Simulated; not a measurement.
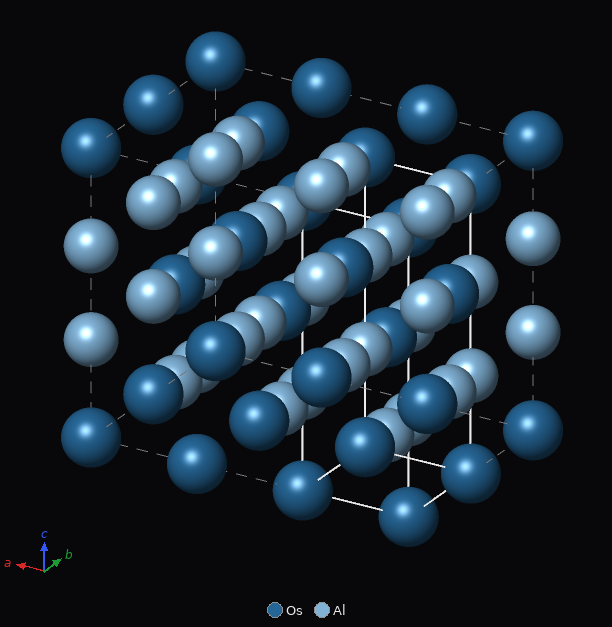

Spheres-only drawing of the structure, looking from a general direction. 3×2×1 cells are drawn; the solid outline is the unit cell.

Al₂Os, a = 3.20 Å, b = 3.14 Å, c = 8.27 Å, α = 90.00°, β = 90.00°, γ = 90.00°.

All computed values are from the program, DFT PBEsol, scalar-relativistic, plane waves, PAW. Settings: a plane-wave cutoff of 420 eV, k-grid 12×12×4, Gaussian smearing of 0.02 eV, no spin polarisation.

**Is the electronic structure metallic or gapped?**

A semiconductor at this level, with a gap of 0.31 eV on the k-mesh (the true edges may lie between mesh points, so the gap can be somewhat smaller).

The structure was taken from a structure listed in the Materials Project. It was relaxed with the program, DFT PBEsol, scalar-relativistic, plane waves, PAW under a constraint or pressure on the cell, so some stress remains.

Timing: the PBEsol cell relaxation behind this (6 atoms in its input) needed 1.7 min (wall time) on one thread (processor not recorded). The program was a development build.
